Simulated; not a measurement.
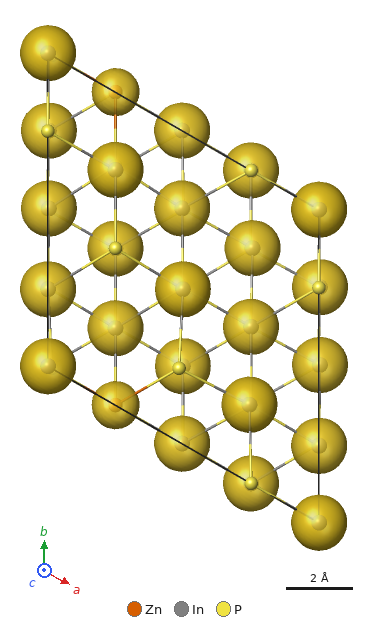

ZnIn$_{15}$P$_{16}$ (cell with a defect). Isosurface of the valence pseudo-density at 1 e/Å³ (yellow), seen along the c axis. Sticks mark near contacts.

Spin-polarised.

Level of theory: DFT LDA, scalar-relativistic, plane waves, PAW.

Core electrons are frozen (PAW), and the valence fields are smoothed inside the atomic spheres.

What does this surface tell about the bonding?

At this value the density breaks into separate islands; it holds about 45 % of the electrons treated as valence (semicore included). It bridges none of the near contacts. It is pinched off along the shortest Zn–P (2.37 Å) and In–P (2.53 Å) contacts. On the grid the lowest density along these lines, outside the cores, is 0.47 e/Å³ (Zn–P, 2.37 Å) and 0.46 e/Å³ (In–P, 2.53 Å).

Time and hardware: the LDA relaxation behind this (32 atoms in its input) took 6.5 min on 4 threads of Intel Xeon at 2.7 GHz, with a peak memory of 3 GiB. The host was shared with other jobs. The program was a development build.
